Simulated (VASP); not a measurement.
## W: 7 runs along one coordinate

System: W (Fm-3m, 1 atom in the cell).
Method: Kohn-Sham DFT of a periodic cell, PBE, VASP PAW PBE potentials, recommended, no spin polarisation (VASP 6.6.1).

The 7 runs differ only in the geometry, by an even scaling of the cell at fixed fractional positions. The structure derives from an entry of the Crystallography Open Database.

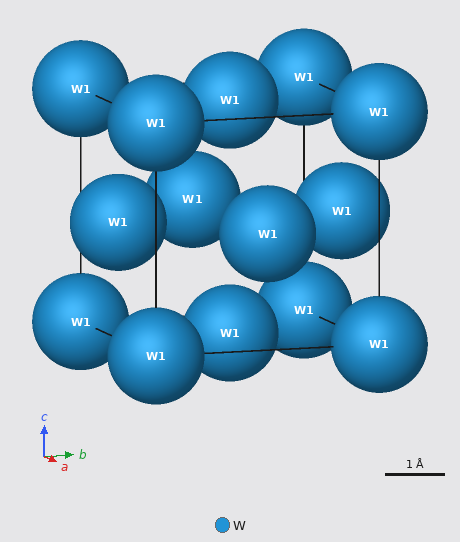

Figure 1. The structure of run 4 (spheres-only view of the cell 4 times as large as that of the calculation, set on its symmetry axes, seen slightly off an axis; atoms are numbered from 1 in the order of the input).

## INCAR of run 4
```
SYSTEM = W
PREC = Accurate
ENCUT = 520
EDIFF = 1E-7
ISMEAR = -1
SIGMA = 0.05
LREAL = .FALSE.
LASPH = .TRUE.
NELM = 60
ALGO = Normal
ISIF = 2
LWAVE = .FALSE.
LCHARG = .FALSE.
GGA = PE
NBANDS = 13
```

## KPOINTS of run 4
```
regular mesh
0
G
  11 11 11
  0 0 0
```

## POSCAR of run 4
```
W
1.0
    0.0000000000      2.0300000000      2.0300000000
    2.0300000000      0.0000000000      2.0300000000
    2.0300000000      2.0300000000      0.0000000000
W
1
Direct
    0.0000000000      0.0000000000      0.0000000000
```

Command:
```bash
cat potpaw_PBE.64/W_sv/POTCAR > POTCAR
mpirun -np 1 vasp_std > vasp.out
```

Run 6 has the same physical settings and fractional positions; its lattice vectors (Å) are:
```
   0.000000    2.056714    2.056714
   2.056714    0.000000    2.056714
   2.056714    2.056714    0.000000
```

## Results, with one run withheld

| run | volume per atom (Å³) | free energy per atom, from the lowest run given (meV) | pressure (GPa) |
| --- | --- | --- | --- |
| 1 | 15.727 | 33.52 | 15.02 |
| 2 | 16.062 | 9.62 | 7.81 |
| 3 | 16.396 | 0.00 | 1.35 |
| 4 | 16.731 | 3.18 | −4.44 |
| 5 | 17.065 | 17.80 | −9.62 |
| 6 | 17.400 | ? | ? |
| 7 | 17.735 | 76.60 | −18.35 |

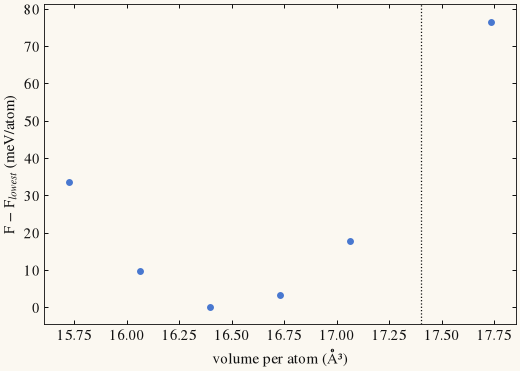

Figure 2. Free energy per atom of the runs given; the dotted line marks run 6.

What should run 6 give?

A cubic polynomial in V^(−2/3) (the Birch–Murnaghan form), fitted to the 6 runs given, misses them by at most 0.03 meV per atom. With x = V^(−2/3) − 0.15369 Å⁻², it reads F = 0.48034 − 2151.5 x + 1.4162e+06 x² + 2.5142e+06 x³ (meV per atom). At run 6 it gives 42.62 meV per atom, and the run itself gives 42.64. The slope of the fit gives a pressure −dF/dV of −14.15 GPa there, and the run prints −14.24 GPa. The two needn't agree exactly: the fit is approximate, and the printed stress carries an error of its own. The fit has its minimum at 16.475 Å³ per atom, where V d²F/dV² gives 293 GPa: the bulk modulus at this level, since symmetry fixes the shape and the positions.

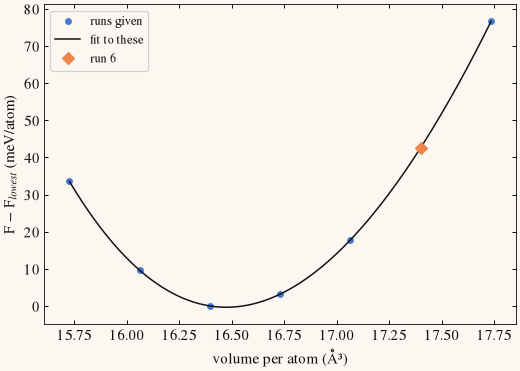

Figure 3. The fit and the withheld run.

## OSZICAR and lines of OUTCAR (run 6)
```
N       E                     dE             d eps       ncg     rms          rms(c)
DAV:   1     0.860513963583E+02    0.86051E+02   -0.75355E+03  1456   0.121E+03
DAV:   2    -0.112932263838E+02   -0.97345E+02   -0.93453E+02  1606   0.316E+02
DAV:   3    -0.131069647179E+02   -0.18137E+01   -0.18022E+01  1606   0.412E+01
DAV:   4    -0.131155917167E+02   -0.86270E-02   -0.86267E-02  1621   0.314E+00
DAV:   5    -0.131156749061E+02   -0.83189E-04   -0.83189E-04  1611   0.290E-01    0.171E+01
DAV:   6    -0.125725386925E+02    0.54314E+00   -0.49211E-01  1531   0.908E+00    0.620E+00
DAV:   7    -0.124464725390E+02    0.12607E+00   -0.22019E-01  1651   0.572E+00    0.703E-01
DAV:   8    -0.124424359348E+02    0.40366E-02   -0.43813E-03  1466   0.855E-01    0.113E-01
DAV:   9    -0.124422281636E+02    0.20777E-03   -0.22474E-04  1646   0.172E-01    0.348E-02
DAV:  10    -0.124422259992E+02    0.21644E-05   -0.16432E-05  1576   0.508E-02    0.259E-03
DAV:  11    -0.124422264185E+02   -0.41924E-06   -0.33700E-07  1517   0.714E-03    0.572E-04
DAV:  12    -0.124422262184E+02    0.20012E-06   -0.10300E-08   873   0.150E-03    0.159E-04
DAV:  13    -0.124422262434E+02   -0.25083E-07   -0.83835E-10   778   0.403E-04
   1 F= -.12442226E+02 E0= -.12437299E+02  d E =-.985475E-02
[... from OUTCAR:]
  free energy    TOTEN  =       -12.44222624 eV
  energy without entropy =      -12.43237150  energy(sigma->0) =      -12.43729887
 E-fermi :   9.7315     XC(G=0): -13.1108     alpha+bet :-16.6015
  free  energy   TOTEN  =       -12.4422262434 eV
  energy  without entropy=      -12.4323714954  energy(sigma->0) =      -12.43729887
```

Notes: Spin–orbit coupling is left out, which matters for W.

Wall-clock times: PBE single point, 6.9 s; PBE equation of state (6 runs), 7.7 to 11 s each. They ran on one MPI rank of Intel Xeon Platinum 8488C (Sapphire Rapids). This isn't a like-for-like benchmark. The hosts were shared with other jobs.
